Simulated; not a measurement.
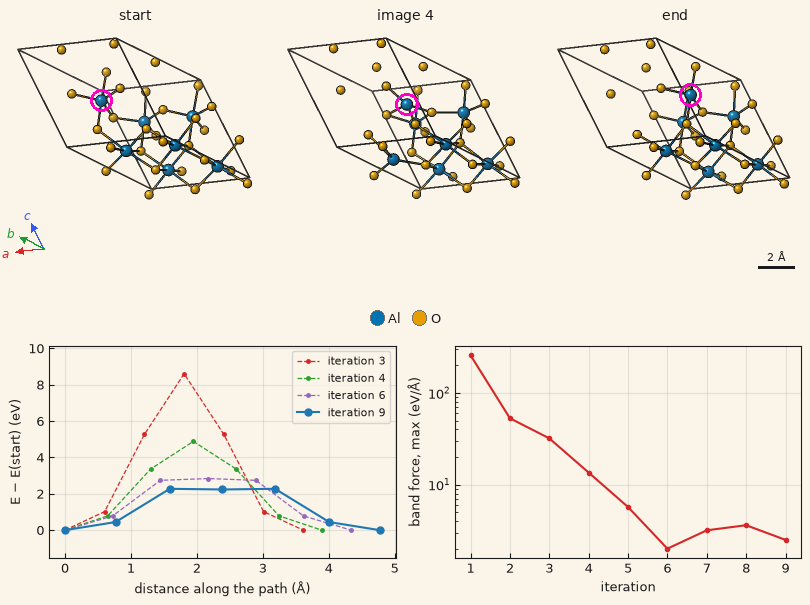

A nudged-elastic-band calculation for a defect cell of composition Al7O12 (cell charge −3) with an Al vacancy (19 atoms in the cell). Images are numbered from 0 (start) to 6 (end). The plot follows the band through its iterations. Style: ball-and-stick. Shown: the reduced simulation cell (origin moved), from a free direction. The moving atom is ringed, with any periodic copies. Lengths and directions refer to the drawn axes. Bonds to atoms that aren't drawn are left out.

Theory: DFT PBEsol, scalar-relativistic, plane waves, PAW. Set-up: plane-wave cutoff 420 eV; k-point mesh 6 × 6 × 4; Gaussian smearing 0.05 eV; 5 movable images; no climbing image; force threshold 0.05 eV/Å; iteration limit 60.

Judge this run.

The result isn't final. The run hit its time limit after 9 iterations, unconverged. The largest component of the band force went from 260 to 2.5 eV/Å. The barrier read from it is provisional: over the last two iterations the highest image moved from 2.56 eV to 2.28 eV. The first iteration put the highest image at 67.67 eV. The two ends have the same energy, and the highest point, image 4, lies 2.28 eV above the start.

Limits of the set-up: the periodic images lie only 6.0 Å apart, so the values are limited by the cell's size; the cell is charged, on a uniform background, and energies carry no finite-size correction.

Cost: 45 min on 4 threads of Arm Neoverse N1, with other jobs on the host, peak memory 3.7 GiB.
